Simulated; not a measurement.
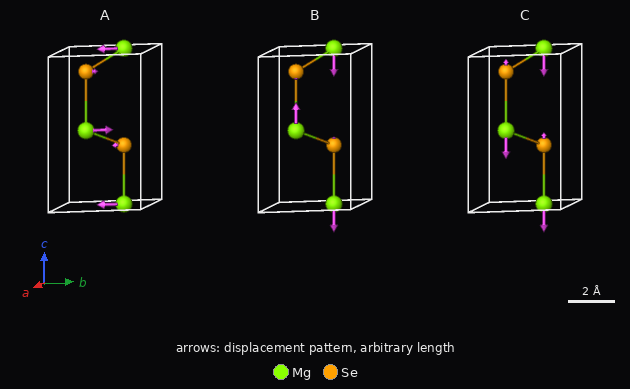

Modes of solid MgSe, space group P6₃mc (No. 186), at the zone centre (one member of each degenerate set). The pink arrows give the relative displacements of the atoms. The picture is a ball-and-stick view of the cell of the calculation, seen slightly off an axis.

All numbers below come from an electronic-structure code, DFT PBE, scalar-relativistic, plane waves, PAW.

Frequencies are those without the non-analytic (LO–TO) term.

Q: Which are infrared-active and which Raman-active?

A: A is E₂, Raman-active by symmetry (258 cm⁻¹). B is B₁, silent by symmetry (neither infrared- nor Raman-active) (282 cm⁻¹). C is A₁, infrared- and Raman-active by symmetry (252 cm⁻¹).

Cost: the PBE phonon run behind this took 3.3 min (wall time) on one thread of AMD EPYC 9B14 (Zen 4), with a peak memory of 1.1 GiB. The host was shared, so the time is rough. The program was a development build.
